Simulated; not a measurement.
```yaml
crystal:
  lattice:
    - [3.15955, 0.00000, 0.00000]
    - [-1.57977, 2.73625, 0.00000]
    - [0.00000, 0.00000, 23.80426]
  atoms:
    - { symbol: S, position: [0.33333, 0.66667, 0.18904] }
    - { symbol: W, position: [0.66667, 0.33333, 0.25525] }
    - { symbol: S, position: [0.33333, 0.66667, 0.32146] }
    - { symbol: S, position: [0.33333, 0.16667, 0.47437] }
    - { symbol: W, position: [0.00000, 0.50000, 0.54058] }
    - { symbol: S, position: [0.33333, 0.16667, 0.60679] }
```

PAW files of the earlier set (soft_1).

Theory: DFT PBE+D3(BJ), scalar-relativistic, plane waves, PAW.

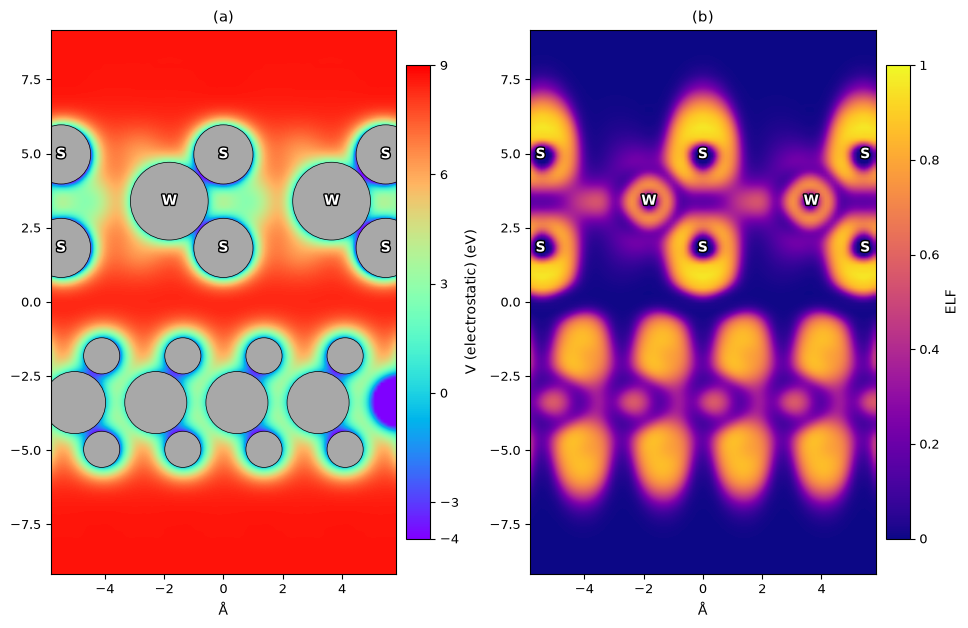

WS2 (slab). (a) electrostatic potential energy of an electron; (b) ELF on the (110) plane of the calculation cell, a cut from vacuum to vacuum. Grey discs cover the atomic cores in the potential map.

In a PAW calculation such maps are meaningful between the atoms, not at the nuclei.

**What does the map show?**

The section cuts through S and W sites. Atoms just off the plane (S, 0.8 Å away and W, 0.8 Å away) can leave unmarked features too. W–S (2.41 Å): the ELF peaks at about 0.85 in the valence shell of S, 0.8 Å from its nucleus, and is about 0.50 at the midpoint. The features right at W lie inside the PAW spheres, where the map follows smoothed inner orbitals and isn't to be read closely. Outside the cores the potential energy rises away from the atoms and is highest in the vacuum; its zero is arbitrary.

**Does the calculation make it a metal, or give it a gap?**

It is gapped, with a Kohn–Sham gap of 1.8 eV at the computed k-points (the band edges may lie off the mesh, which would make the gap smaller).

The PBE+D3(BJ) single point behind this (6 atoms in its input) took 25 s of wall time on one thread of Intel Xeon Platinum 8259CL (Skylake/Cascade Lake), with a peak memory of 0.5 GiB. Launch command: `dft run input.yaml --threads 1 --pin off --max-ram 3072MiB --backend cpu --events-out ev --progress --plain --runs-dir out`. The host was shared, so the time is rough. The program was a development build.
